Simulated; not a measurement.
Geometry relaxation, with input and output: Al₈In₇Sb₁₆ (charge −1) (part 1 of 3)

- system: Al₈In₇Sb₁₆ (defect cell, 31 atoms in the cell, total charge −1)
- method: DFT PBE, scalar-relativistic, plane waves, PAW, spin-polarised

The structure derives from a Materials Project entry. It belongs to a series of runs on one base structure; here: In vacancy (site c), charge -1, atoms relaxed at the host's cell. Figures and captions count atoms from 1; the log counts them from 0 in places.

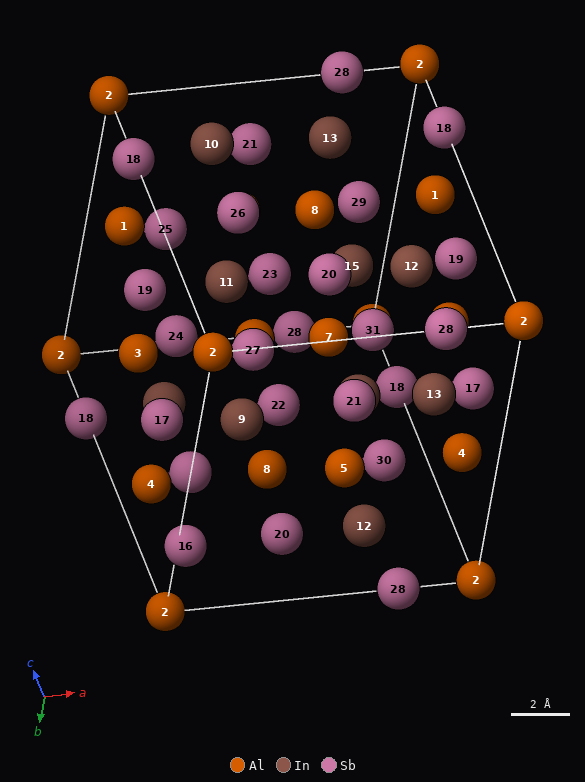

**Figure 1.** The starting structure (spheres-only view of the cell of the calculation, seen at an oblique angle; atoms are numbered from 1 in the order of the input). An atom can appear more than once, as a periodic image.

**Input file**
```yaml
crystal:
  lattice:
    - [-9.076637343, 0.0, 6.4307108725]
    - [0.0, 9.076637343, -6.4307108725]
    - [0.0, -9.076637343, -6.4307108725]
  atoms:
    - { symbol: Al, position: [0.0024008988, 0.2483541889, 0.7450789443] }
    - { symbol: Al, position: [0.0029440995, 0.0044763732, 1.0077116787] }
    - { symbol: Al, position: [0.0025038861, 0.4948946101, 0.4986917794] }
    - { symbol: Al, position: [0.0028671753, 0.7574305757, 0.2548045151] }
    - { symbol: Al, position: [0.4962280793, 0.4953247034, -0.008069828] }
    - { symbol: Al, position: [0.4962327999, 0.7417552783, 0.7454922427] }
    - { symbol: Al, position: [0.4957921565, 0.250975148, 0.2542055674] }
    - { symbol: Al, position: [0.4957495816, 0.0039525894, 0.5010593081] }
    - { symbol: In, position: [0.2493389767, 0.5155163255, 0.2315328051] }
    - { symbol: In, position: [0.249402286, -0.0186237763, 0.7657496034] }
    - { symbol: In, position: [0.2492659593, 0.2495877802, 0.4998157117] }
    - { symbol: In, position: [0.7152139079, -0.0161414687, 0.2340272187] }
    - { symbol: In, position: [0.74929474, 0.2495420325, -0.0002370877] }
    - { symbol: In, position: [0.7493199303, 0.7495380419, 0.4997820783] }
    - { symbol: In, position: [0.7835182363, 0.5179676976, 0.7682130677] }
    - { symbol: Sb, position: [0.0441260621, 0.784353658, 0.0359826236], spin: 0.5 }
    - { symbol: Sb, position: [0.0009986731, 0.5129561966, 0.257760845] }
    - { symbol: Sb, position: [0.001037326, 0.0074802938, 0.7632414103] }
    - { symbol: Sb, position: [-0.0161732394, 0.2428998297, 0.4931389171] }
    - { symbol: Sb, position: [0.4524558956, -0.0131543728, 0.2374050718], spin: 0.5 }
    - { symbol: Sb, position: [0.4976733928, 0.2558876078, 0.0116075553] }
    - { symbol: Sb, position: [0.4976568237, 0.7613588015, 0.5059846478] }
    - { symbol: Sb, position: [0.5147794406, 0.5083474039, 0.7585268818] }
    - { symbol: Sb, position: [0.2451775665, 0.7150203769, 0.7581769387], spin: 0.5 }
    - { symbol: Sb, position: [0.2495925619, 0.5092373648, 0.9667673768], spin: 0.5 }
    - { symbol: Sb, position: [0.2493140998, 0.9908838037, 0.5066092465] }
    - { symbol: Sb, position: [0.249324761, 0.2564179937, 0.2411165046] }
    - { symbol: Sb, position: [0.7438197431, 0.9861538751, 0.988075494] }
    - { symbol: Sb, position: [0.7548315258, 0.2433903453, 0.7418820319] }
    - { symbol: Sb, position: [0.743753615, 0.7378900243, 0.23636568] }
    - { symbol: Sb, position: [0.7549273108, 0.4917179893, 0.4937225903] }
  host:
    lattice:
      - [4.5383186715, 0.0, 0.0]
      - [0.0, 4.5383186715, 0.0]
      - [0.0, 0.0, 6.4307108725]
    atoms:
      - { symbol: Al, position: [0.0, 0.0, 0.0] }
      - { symbol: In, position: [0.5, 0.5, 0.5] }
      - { symbol: Sb, position: [0.0, 0.5, 0.2323865338] }
      - { symbol: Sb, position: [0.5, 0.0, 0.7676134662] }
total_charge: -1
basis:
  ecutwfc: 420
  xc_grid: 2
kpoints:
  mp_grid: { grid: [2, 2, 2], shift: [0.5, 0.5, 0.5] }
hamiltonian:
  xc: pbe
scf:
  occupations: { method: gaussian, width: 0.02 }
output:
  forces: true
  stress: false
  eigenvalues: true
  populations: true
  charged_corrections:
    defect_position: [0.25, 0.75, 0.0]
    epsilon: [[18.0148, 0.0, 0.0], [0.0, 18.0148, 0.0], [0.0, 0.0, 16.9512]]
  write_density: true
  write_potential: true
  elf: true
  volumetric_format: npy
magnetization:
  spin_polarized: true
relax:
  adjacent_minimum: "off"
  f_tol: 0.025
  max_steps: 45
```

Launch command:
```bash
dft run input.yaml --threads 4 --pin off --max-ram 10240MiB --backend cpu --events-out ev --progress --plain --runs-dir out
```

**What the program printed**
```
Engine: dft, x86_64-unknown-linux-gnu
Pseudopotentials: kind: paw
Pseudopotential: Al, paw, valence charge 3, recommended cutoff 420 eV (normal), Al.paw
Pseudopotential: In, paw, valence charge 13, recommended cutoff 420 eV (normal), In.paw
Pseudopotential: Sb, paw, valence charge 15, recommended cutoff 420 eV (normal), Sb.paw
Functional definition: PBE
  parameter kappa = 0.804
  parameter beta = 0.06672455060314922
  exchange = pbe_x(kappa = kappa, mu = beta*pi^2/3)
  correlation = pbe_c(beta = beta)
Crystal: 31 atoms, lattice volume = 1059.593 Å³
Basis set: ecut = 420 eV, 20833 PW (Γ), exchange–correlation on 150×150×150 points (8 copies of the dense FFT grid, shifted against one another)
Bands: 215, of which v1, the nominal top of the filled ones, is band 178 counted from 1 (177 counted from 0)
Symmetry: 1 space group operations
Space group: P1 (ITA 1), of the structure as read, at distance tolerance 1.0e-4 Å
Magnetic group: BNS 1.1 (UNI 1), of the structure as read, at distance tolerance 1.0e-4 Å
k-points: 4 of 8 (time reversal used)
Non-local potential: Al, projectors of the file, l = 0: 2, l = 1: 2, l = 2: 1
Non-local potential: In, projectors of the file, l = 0: 2, l = 1: 2, l = 2: 2, l = 3: 2
Non-local potential: Sb, projectors of the file, l = 0: 2, l = 1: 2, l = 2: 2, l = 3: 2
PAW form: soft (Blöchl's): semilocal exchange-correlation on the pseudo side does not see the compensation charge
PAW one-centre angular grid: Al, 110 points (default); XC on 64 Gauss nodes
PAW one-centre angular grid: In, 590 points (default); XC on 64 Gauss nodes
PAW one-centre angular grid: Sb, 590 points (default); XC on 64 Gauss nodes
Initial density: superposition of atomic densities (chi_scale 0.1, normalization cell)
Starting moments: Σ|m| = 2 μB on 4 of 31 sites
Initial wavefunctions: pseudopotential atomic-orbital guess
Functional: x = pbe(κ = 0.804, μ = 0.2195149727645171), c = pbe(β = 0.06672455060314922)
iter 1 solved again at ethr=2.06e-3 eV; its pass at ethr=3.10e-3 eV (dr2=7.33e0 eV) is discarded
SCF iter   1: F=—  HF=-147233.969482 eV  |F-HF|=—  |Δ(HF+E_count)|=         —  Δρ=1.51e-2 (↑1.51e-2 ↓1.37e-2)  dr2=7.34e0  dr2_m=7.26e-1  M=1.000 μB ∫|m|=1.008 μB  β_m=0.30  ethr=2.06e-3  ⟨swp⟩=2.8  Hψ=8820  notcnv=0
preconditioner: auto → Kerker (q_TF=auto, 2.275 Å⁻¹)  [metal: Δε(μ)=0.017 eV  Ē_g=10.322 eV  σ=0.020 eV  W_gap=0.44  n_scr=200 (ndim 8)  ℏωp=16.0 eV  f_vac=0.001  D(μ)=27.31/eV (n_scr^D=176)]
spin=Collinear: Kerker preconditioning applied to the charge; magnetization (m = ρ↑ − ρ↓) channel mixes plain (no charge-response kernel on spin).
SCF iter   2: F=—  HF=-147233.404943 eV  |F-HF|=—  |Δ(HF+E_count)|=   5.65e-1  Δρ=1.13e-2 (↑1.13e-2 ↓1.05e-2)  dr2=4.49e0  dr2_m=3.62e-1  M=1.000 μB ∫|m|=1.009 μB  β_m=0.30  ethr=2.06e-3  ⟨swp⟩=1.0  Hψ=1720  notcnv=0
SCF iter   3: F=—  HF=-147232.865331 eV  |F-HF|=—  |Δ(HF+E_count)|=   5.40e-1  Δρ=5.62e-3 (↑4.65e-3 ↓5.62e-3)  dr2=4.02e-1  dr2_m=1.81e-1  M=1.000 μB ∫|m|=1.010 μB  β_m=0.30  ethr=1.26e-3  ⟨swp⟩=5.2  Hψ=3108  notcnv=0
SCF iter   4: F=—  HF=-147232.762387 eV  |F-HF|=—  |Δ(HF+E_count)|=   1.03e-1  Δρ=3.32e-3 (↑3.06e-3 ↓3.32e-3)  dr2=9.12e-2  dr2_m=9.04e-2  M=1.000 μB ∫|m|=1.012 μB  β_m=0.30  ethr=1.13e-4  ⟨swp⟩=2.0  Hψ=2824  notcnv=0  defer=240
SCF iter   5: F=—  HF=-147232.783738 eV  |F-HF|=—  |Δ(HF+E_count)|=   2.14e-2  Δρ=2.35e-3 (↑2.26e-3 ↓2.35e-3)  dr2=4.71e-2  dr2_m=4.51e-2  M=1.000 μB ∫|m|=1.015 μB  β_m=0.30  ethr=2.56e-5  ⟨swp⟩=2.0  Hψ=1508  notcnv=0  defer=240
SCF iter   6: F=—  HF=-147232.813300 eV  |F-HF|=—  |Δ(HF+E_count)|=   2.96e-2  Δρ=1.64e-3 (↑1.64e-3 ↓1.55e-3)  dr2=1.56e-2  dr2_m=2.26e-2  M=1.000 μB ∫|m|=1.017 μB  β_m=0.30  ethr=1.32e-5  ⟨swp⟩=2.0  Hψ=1881  notcnv=0  defer=240
SCF iter   7: F=—  HF=-147232.824837 eV  |F-HF|=—  |Δ(HF+E_count)|=   1.15e-2  Δρ=1.15e-3 (↑1.15e-3 ↓1.06e-3)  dr2=5.62e-3  dr2_m=1.14e-2  M=1.000 μB ∫|m|=1.019 μB  β_m=0.30  ethr=4.38e-6  ⟨swp⟩=2.0  Hψ=2040  notcnv=0  defer=240
Mixer restart at iter 7: flushing history
spin-set hold released at iteration 7 (site moments contracting): the magnetisation degrees of freedom join the quasi-Newton model from the next iteration; the mixer history was flushed
SCF iter   8: F=—  HF=-147232.826250 eV  |F-HF|=—  |Δ(HF+E_count)|=   1.41e-3  Δρ=8.05e-4 (↑8.05e-4 ↓7.53e-4)  dr2=1.61e-3  dr2_m=5.67e-3  M=1.000 μB ∫|m|=1.020 μB  β_m=0.64  ethr=1.58e-6  ⟨swp⟩=1.2  Hψ=1482  notcnv=0  defer=240
SCF iter   9: F=—  HF=-147232.828419 eV  |F-HF|=—  |Δ(HF+E_count)|=   2.17e-3  Δρ=9.76e-5 (↑9.76e-5 ↓7.86e-5)  dr2=5.30e-4  dr2_m=4.44e-5  M=1.000 μB ∫|m|=1.026 μB  β_m=0.65  ethr=4.53e-7  ⟨swp⟩=2.0  Hψ=2252  notcnv=0  defer=240
SCF iter  10: F=—  HF=-147232.828545 eV  |F-HF|=—  |Δ(HF+E_count)|=   1.26e-4  Δρ=3.03e-5 (↑3.03e-5 ↓3.03e-5)  dr2=1.48e-4  dr2_m=1.62e-6  M=1.000 μB ∫|m|=1.027 μB  β_m=0.82  ethr=1.49e-7  ⟨swp⟩=2.0  Hψ=1765  notcnv=0  defer=240
SCF iter  11: F=—  HF=-147232.828651 eV  |F-HF|=—  |Δ(HF+E_count)|=   1.06e-4  Δρ=1.17e-5 (↑1.17e-5 ↓1.03e-5)  dr2=2.50e-5  dr2_m=2.03e-7  M=1.000 μB ∫|m|=1.029 μB  β_m=0.91  ethr=4.15e-8  ⟨swp⟩=2.0  Hψ=1986  notcnv=0  defer=240
SCF iter  12: F=—  HF=-147232.828656 eV  |F-HF|=—  |Δ(HF+E_count)|=   5.11e-6  Δρ=4.97e-6 (↑4.97e-6 ↓4.74e-6)  dr2=2.37e-6  dr2_m=1.07e-7  M=1.000 μB ∫|m|=1.029 μB  β_m=0.96  ethr=4.39e-9  ⟨swp⟩=17.1  Hψ=15121  notcnv=0
SCF iter  13: F=-147232.828657 eV  HF=-147232.828657 eV  |F-HF|=5.59e-8  |Δ(HF+E_count)|=   9.69e-7  Δρ=1.85e-6 (↑1.85e-6 ↓1.51e-6)  dr2=4.74e-7  dr2_m=5.03e-9  M=1.000 μB ∫|m|=1.029 μB  ethr=6.67e-10  ⟨swp⟩=10.4  Hψ=10935  notcnv=0
SCF 1 converged in 13 iterations: F = -147232.828657 eV  dr2 = 4.74e-7
  greatest PAW one-centre occupation: 0.996 electrons in one spin orbital (limit 2), on the Sb atom at site 24 (counted from 0), in its partial waves of l = 2
relax step   1: F+E_penalty+E_count = -147232.82865715 eV  Δ(F+E_penalty+E_count) = +0.000e0 eV  max|allowed force component| = 2.513e-1 eV/Å  Δτ_max = 0.0000 Å  (13 SCF iters, dr2 threshold 1.56e-5 eV, accepted)
Initial density: handed on by an earlier stage of this run
Starting moments: Σ|m| = 2 μB on 4 of 31 sites; this step starts from the density that it was given
Initial wavefunctions: those handed on with the density
iter 1 solved again at ethr=2.40e-5 eV; its pass at ethr=3.10e-3 eV (dr2=8.55e-2 eV) is discarded
SCF iter   1: F=—  HF=-147232.832585 eV  |F-HF|=—  |Δ(HF+E_count)|=         —  Δρ=2.96e-3 (↑2.96e-3 ↓2.72e-3)  dr2=8.72e-2  dr2_m=5.75e-2  M=1.000 μB ∫|m|=1.031 μB  β_m=0.30  ethr=2.40e-5  ⟨swp⟩=2.5  Hψ=5632  notcnv=0  defer=240
preconditioner: auto → Kerker (q_TF=auto, 2.275 Å⁻¹)  [metal: Δε(μ)=0.019 eV  Ē_g=10.678 eV  σ=0.020 eV  W_gap=0.49  n_scr=200 (ndim 8)  ℏωp=16.0 eV  f_vac=0.046  D(μ)=25.34/eV (n_scr^D=176)]
spin=Collinear: Kerker preconditioning applied to the charge; magnetization (m = ρ↑ − ρ↓) channel mixes plain (no charge-response kernel on spin).
SCF iter   2: F=—  HF=-147232.842570 eV  |F-HF|=—  |Δ(HF+E_count)|=   9.99e-3  Δρ=2.11e-3 (↑2.11e-3 ↓2.00e-3)  dr2=5.08e-2  dr2_m=2.90e-2  M=1.000 μB ∫|m|=1.028 μB  β_m=0.65  ethr=2.40e-5  ⟨swp⟩=1.5  Hψ=1484  notcnv=0  defer=240
preconditioner: auto → Resta (q_TF=auto, 2.275 Å⁻¹)  ε∞=3.2  [insulator: Δε(μ)=0.022 eV  Ē_g=10.677 eV  σ=0.020 eV  W_gap=0.56  n_scr=200 (ndim 8)  ℏωp=16.0 eV  f_vac=0.046  D(μ)=25.31/eV (n_scr^D=176)  ε∞_Penn≈3.2]
spin=Collinear: Resta preconditioning applied to the charge; magnetization (m = ρ↑ − ρ↓) channel mixes plain (no charge-response kernel on spin).
SCF iter   3: F=—  HF=-147232.853816 eV  |F-HF|=—  |Δ(HF+E_count)|=   1.12e-2  Δρ=4.45e-4 (↑4.45e-4 ↓2.00e-4)  dr2=2.19e-2  dr2_m=2.39e-4  M=1.000 μB ∫|m|=1.024 μB  β_m=0.55  ethr=1.43e-5  ⟨swp⟩=2.2  Hψ=2418  notcnv=0  defer=240
SCF iter   4: F=—  HF=-147232.852360 eV  |F-HF|=—  |Δ(HF+E_count)|=   1.46e-3  Δρ=2.24e-4 (↑2.24e-4 ↓1.41e-4)  dr2=2.07e-3  dr2_m=1.53e-4  M=1.000 μB ∫|m|=1.024 μB  β_m=0.66  ethr=6.16e-6  ⟨swp⟩=2.0  Hψ=1669  notcnv=0  defer=240
SCF iter   5: F=—  HF=-147232.852887 eV  |F-HF|=—  |Δ(HF+E_count)|=   5.27e-4  Δρ=7.08e-5 (↑7.08e-5 ↓4.44e-5)  dr2=1.89e-4  dr2_m=1.21e-5  M=1.000 μB ∫|m|=1.024 μB  β_m=0.76  ethr=5.83e-7  ⟨swp⟩=2.0  Hψ=1652  notcnv=0  defer=240
SCF iter   6: F=—  HF=-147232.852941 eV  |F-HF|=—  |Δ(HF+E_count)|=   5.33e-5  Δρ=2.39e-5 (↑2.39e-5 ↓1.28e-5)  dr2=3.22e-5  dr2_m=1.67e-6  M=1.000 μB ∫|m|=1.024 μB  β_m=0.74  ethr=5.32e-8  ⟨swp⟩=2.0  Hψ=1954  notcnv=0  defer=240
SCF iter   7: F=—  HF=-147232.852947 eV  |F-HF|=—  |Δ(HF+E_count)|=   6.07e-6  Δρ=1.41e-5 (↑1.41e-5 ↓6.41e-6)  dr2=6.74e-6  dr2_m=7.45e-7  M=1.000 μB ∫|m|=1.024 μB  β_m=0.87  ethr=9.05e-9  ⟨swp⟩=2.0  Hψ=1904  notcnv=0  defer=240
SCF iter   8: F=—  HF=-147232.852950 eV  |F-HF|=—  |Δ(HF+E_count)|=   3.53e-6  Δρ=1.10e-5 (↑1.10e-5 ↓3.68e-6)  dr2=5.10e-6  dr2_m=4.12e-7  M=1.000 μB ∫|m|=1.024 μB  β_m=0.85  ethr=1.11e-9  ⟨swp⟩=19.0  Hψ=13713  notcnv=0
iter 9 did not close the SCF: its close was put off for a magnetic moment that had not settled (scf_convergence_deferred on its scf_iter line)
SCF iter   9: F=-147232.852950 eV  HF=-147232.852951 eV  |F-HF|=1.04e-6  |Δ(HF+E_count)|=   7.93e-7  Δρ=6.87e-6 (↑6.87e-6 ↓1.87e-6)  dr2=1.64e-6  dr2_m=1.70e-7  M=1.000 μB ∫|m|=1.024 μB  β_m=0.93  ethr=1.11e-9  ⟨swp⟩=10.5  Hψ=11349  notcnv=0
iter 10 did not close the SCF: its close was put off for a magnetic moment that had not settled (scf_convergence_deferred on its scf_iter line)
SCF iter  10: F=-147232.852951 eV  HF=-147232.852952 eV  |F-HF|=3.66e-7  |Δ(HF+E_count)|=   3.81e-7  Δρ=3.65e-6 (↑3.65e-6 ↓1.19e-6)  dr2=5.51e-7  dr2_m=4.96e-8  M=1.000 μB ∫|m|=1.024 μB  β_m=0.96  ethr=4.60e-10  ⟨swp⟩=7.8  Hψ=11006  notcnv=0
SCF iter  11: F=-147232.852952 eV  HF=-147232.852952 eV  |F-HF|=2.67e-8  |Δ(HF+E_count)|=   1.44e-7  Δρ=1.06e-6 (↑1.06e-6 ↓4.54e-7)  dr2=4.73e-8  dr2_m=3.87e-9  M=1.000 μB ∫|m|=1.024 μB  ethr=1.55e-10  ⟨swp⟩=8.1  Hψ=10917  notcnv=0
SCF 2 converged in 11 iterations: F = -147232.852952 eV  dr2 = 4.73e-8
relax step   2: F+E_penalty+E_count = -147232.85295170 eV  Δ(F+E_penalty+E_count) = -2.429e-2 eV  max|allowed force component| = 1.654e-1 eV/Å  Δτ_max = 0.1463 Å  (11 SCF iters, dr2 threshold 3.95e-6 eV, accepted)
SCF iter   1: F=—  HF=-147232.874495 eV  |F-HF|=—  |Δ(HF+E_count)|=         —  Δρ=1.11e-3 (↑1.11e-3 ↓1.02e-3)  dr2=1.11e-2  dr2_m=8.80e-3  M=1.000 μB ∫|m|=1.027 μB  β_m=0.30  ethr=2.72e-5  ⟨swp⟩=4.0  Hψ=3409  notcnv=0  defer=240
preconditioner: auto → Kerker (q_TF=auto, 2.275 Å⁻¹)  [metal: Δε(μ)=0.012 eV  Ē_g=10.683 eV  σ=0.020 eV  W_gap=0.33  n_scr=200 (ndim 8)  ℏωp=16.0 eV  f_vac=0.046  D(μ)=27.00/eV (n_scr^D=176)]
spin=Collinear: Kerker preconditioning applied to the charge; magnetization (m = ρ↑ − ρ↓) channel mixes plain (no charge-response kernel on spin).
SCF iter   2: F=—  HF=-147232.876052 eV  |F-HF|=—  |Δ(HF+E_count)|=   1.56e-3  Δρ=7.95e-4 (↑7.95e-4 ↓7.51e-4)  dr2=6.88e-3  dr2_m=4.44e-3  M=1.000 μB ∫|m|=1.027 μB  β_m=0.65  ethr=3.13e-6  ⟨swp⟩=1.0  Hψ=1984  notcnv=0  defer=240
SCF iter   3: F=—  HF=-147232.877414 eV  |F-HF|=—  |Δ(HF+E_count)|=   1.36e-3  Δρ=7.11e-5 (↑7.11e-5 ↓6.57e-5)  dr2=4.70e-4  dr2_m=5.43e-6  M=1.000 μB ∫|m|=1.028 μB  β_m=0.82  ethr=1.93e-6  ⟨swp⟩=2.0  Hψ=2212  notcnv=0  defer=240
SCF iter   4: F=—  HF=-147232.877789 eV  |F-HF|=—  |Δ(HF+E_count)|=   3.75e-4  Δρ=3.88e-5 (↑3.88e-5 ↓2.60e-5)  dr2=1.62e-4  dr2_m=3.01e-6  M=1.000 μB ∫|m|=1.028 μB  β_m=0.91  ethr=1.32e-7  ⟨swp⟩=2.0  Hψ=1869  notcnv=0  defer=240
SCF iter   5: F=—  HF=-147232.877789 eV  |F-HF|=—  |Δ(HF+E_count)|=   1.25e-7  Δρ=1.12e-5 (↑1.11e-5 ↓1.12e-5)  dr2=2.96e-5  dr2_m=5.21e-8  M=1.000 μB ∫|m|=1.028 μB  β_m=0.96  ethr=4.55e-8  ⟨swp⟩=2.0  Hψ=1860  notcnv=0  defer=240
SCF iter   6: F=—  HF=-147232.877791 eV  |F-HF|=—  |Δ(HF+E_count)|=   1.79e-6  Δρ=9.54e-6 (↑9.54e-6 ↓5.42e-6)  dr2=9.57e-6  dr2_m=1.44e-7  M=1.000 μB ∫|m|=1.028 μB  β_m=0.98  ethr=8.33e-9  ⟨swp⟩=2.0  Hψ=2474  notcnv=0  defer=240
iter 7 did not close the SCF: its close was put off for a magnetic moment that had not settled (scf_convergence_deferred on its scf_iter line)
SCF iter   7: F=-147232.877791 eV  HF=-147232.877791 eV  |F-HF|=5.97e-7  |Δ(HF+E_count)|=   5.02e-7  Δρ=3.54e-6 (↑3.54e-6 ↓2.46e-6)  dr2=1.18e-6  dr2_m=2.01e-8  M=1.000 μB ∫|m|=1.028 μB  β_m=0.99  ethr=4.80e-10  ⟨swp⟩=16.0  Hψ=13474  notcnv=0
SCF iter   8: F=-147232.877791 eV  HF=-147232.877791 eV  |F-HF|=3.17e-8  |Δ(HF+E_count)|=   7.85e-8  Δρ=1.08e-6 (↑1.08e-6 ↓1.01e-6)  dr2=1.79e-7  dr2_m=8.03e-10  M=1.000 μB ∫|m|=1.028 μB  ethr=3.32e-10  ⟨swp⟩=7.0  Hψ=10471  notcnv=0
SCF 3 converged in 8 iterations: F = -147232.877791 eV  dr2 = 1.79e-7
relax step   3: F+E_penalty+E_count = -147232.87779117 eV  Δ(F+E_penalty+E_count) = -2.484e-2 eV  max|allowed force component| = 1.099e-2 eV/Å  Δτ_max = 0.0541 Å  (8 SCF iters, dr2 threshold 1.71e-6 eV, accepted)
iter 1 solved again at ethr=5.02e-11 eV; its pass at ethr=3.10e-3 eV (dr2=1.79e-7 eV) is discarded
SCF iter   1: F=—  HF=-147232.877791 eV  |F-HF|=—  |Δ(HF+E_count)|=         —  Δρ=1.09e-6 (↑1.09e-6 ↓1.01e-6)  dr2=1.79e-7  dr2_m=8.03e-10  M=1.000 μB ∫|m|=1.028 μB  β_m=0.30  ethr=5.02e-11  ⟨swp⟩=1.0  Hψ=4032  notcnv=0
preconditioner: auto → Kerker (q_TF=auto, 2.275 Å⁻¹)  [metal: Δε(μ)=0.016 eV  Ē_g=10.680 eV  σ=0.020 eV  W_gap=0.43  n_scr=200 (ndim 8)  ℏωp=16.0 eV  f_vac=0.046  D(μ)=27.36/eV (n_scr^D=176)]
spin=Collinear: Kerker preconditioning applied to the charge; magnetization (m = ρ↑ − ρ↓) channel mixes plain (no charge-response kernel on spin).
SCF iter   2: F=—  HF=-147232.877791 eV  |F-HF|=—  |Δ(HF+E_count)|=   1.07e-8  Δρ=8.92e-7 (↑8.92e-7 ↓8.53e-7)  dr2=1.39e-7  dr2_m=5.27e-10  M=1.000 μB ∫|m|=1.028 μB  β_m=0.65  ethr=5.02e-11  ⟨swp⟩=1.0  Hψ=1480  notcnv=0
SCF iter   3: F=-147232.877791 eV  HF=-147232.877791 eV  |F-HF|=8.79e-9  |Δ(HF+E_count)|=   4.15e-8  Δρ=2.97e-7 (↑2.97e-7 ↓2.87e-7)  dr2=2.60e-8  dr2_m=3.49e-11  M=1.000 μB ∫|m|=1.028 μB  ethr=2.81e-11  ⟨swp⟩=6.0  Hψ=9242  notcnv=0
SCF 4 converged in 3 iterations: F = -147232.877791 eV  dr2 = 2.60e-8
relax step   4: F+E_penalty+E_count = -147232.87779125 eV  Δ(F+E_penalty+E_count) = -7.512e-8 eV  max|allowed force component| = 1.099e-2 eV/Å  Δτ_max = 0.0000 Å  (3 SCF iters, accepted)
```

Time and hardware: the PBE relaxation behind this (31 atoms in its input) needed 2.6 min on 4 threads of AMD EPYC 9R45 (Zen 5), with a peak memory of 4.6 GiB. The machine was shared, so the time is rough. The program was a development build.
